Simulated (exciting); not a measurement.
System: rocksalt ZrS, space group Fm-3m (No. 225), 2 atoms in the primitive cell.

```cif
data_structure
_symmetry_space_group_name_H-M 'Fm-3m'
_symmetry_Int_Tables_number 225
_cell_length_a 5.2500
_cell_length_b 5.2500
_cell_length_c 5.2500
_cell_angle_alpha 90.000
_cell_angle_beta 90.000
_cell_angle_gamma 90.000
_cell_volume 144.70
loop_
_atom_site_label
_atom_site_type_symbol
_atom_site_symmetry_multiplicity
_atom_site_Wyckoff_symbol
_atom_site_fract_x
_atom_site_fract_y
_atom_site_fract_z
_atom_site_occupancy
Zr1 Zr 4 a 0.00000 0.00000 0.00000 1
S1 S 4 b 0.50000 0.00000 0.00000 1
```

Computed with exciting sodium: PBEsol, all-electron LAPW+lo, shipped species files, valence relativity iora*, spin-orbit coupling, no magnetisation, 7×7×7 k mesh, Fermi-Dirac smearing of 0.05 eV.

Predict the main features of the band structure and density of states. The path is Γ–X–W–K–Γ–L–U–W–L–K|U–X.

A metal: 10 spinor bands cross the Fermi level along this path (the two partners of a degenerate pair count as two). At Γ the nearest levels lie 0.68 eV below and 1.82 eV above the Fermi level. The density of states at the Fermi level is about 1.3 per eV and cell (mean within 0.25 eV), or 0.64 per atom.

The k mesh is thin for a metal, so its Fermi level is uncertain by some hundredths of an eV. The k mesh is thin for a density of states, so fine features aren't converged. Bands are joined in order of energy, so crossings between the computed points show as kinks or gaps.

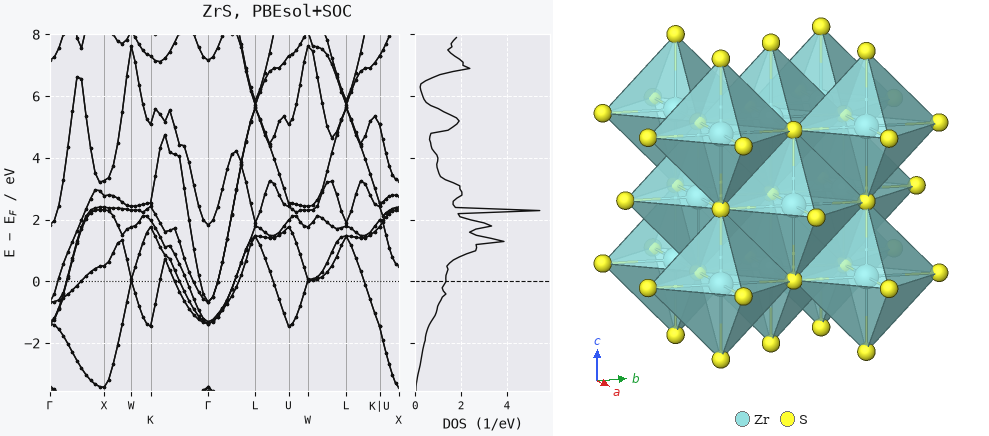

Band structure and density of states, beside the structure. Energies are counted from the Fermi level.

The PBEsol band structure with spin-orbit coupling behind this (2 atoms in its input) took 88 s of wall time on one thread of Arm Neoverse V2. Command: `OMP_NUM_THREADS=1 exciting_smp`. The host was shared, so the time is rough.
